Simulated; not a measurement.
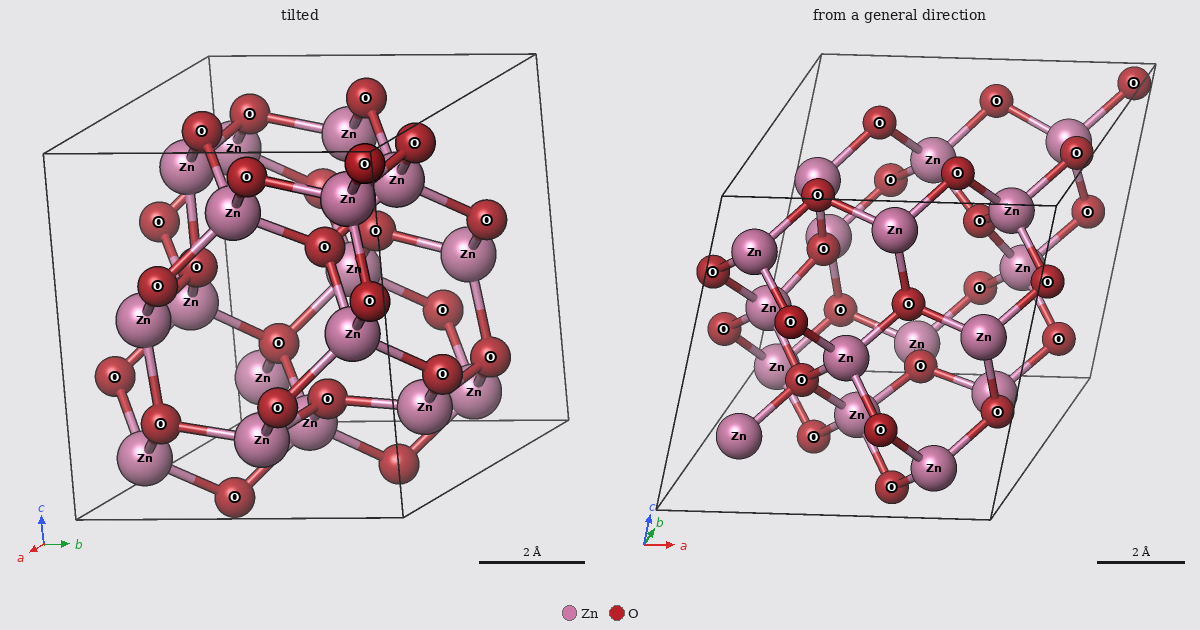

An orthographic ball-and-stick view of the structure, slightly off an axis and from a general direction. The outline marks the supercell. The host is ZnO, in a cell of 36 sites, and the cell carries a charge of -1.

**What imperfection does the supercell contain?**

A zinc vacancy. Around the empty site lie four O at about 2.2 to 2.3 Å.

Level of theory: DFT PBE, scalar-relativistic, plane waves, PAW. Settings were an energy cutoff of 420 eV, a 2×2×2 sampling of the Brillouin zone, Gaussian smearing of 0.01 eV, collinear spins.

**Is there a net moment in the defective cell?**

Yes, a net moment of 1.0 μB per cell in this solution, though bands are partly filled on the k-mesh, so it needn't be a moment of the defect.

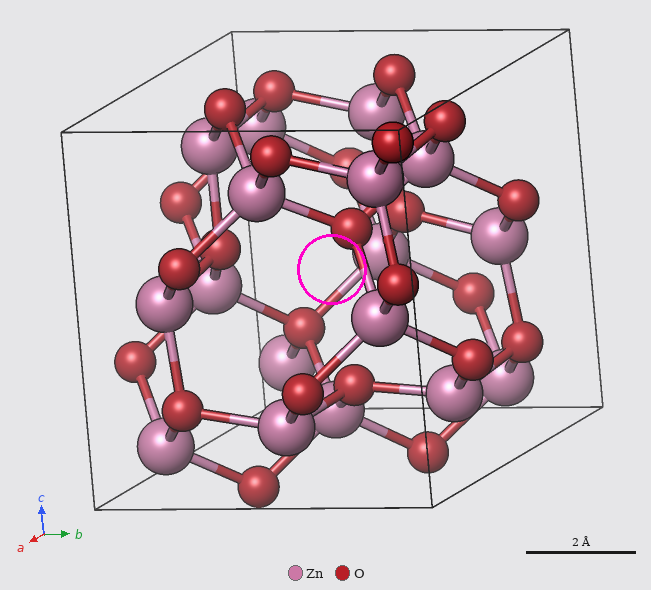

The same cell with a ring at the defect's site.

The atoms were relaxed in the host's cell with DFT PBE, scalar-relativistic, plane waves, PAW.

Run time: the PBE relaxation behind this (35 atoms in its input) needed 83 s of wall time on 4 threads of Intel Xeon Platinum 8375C (Ice Lake), with a peak memory of 2.1 GiB. The machine was shared with other jobs. The program was a development build.
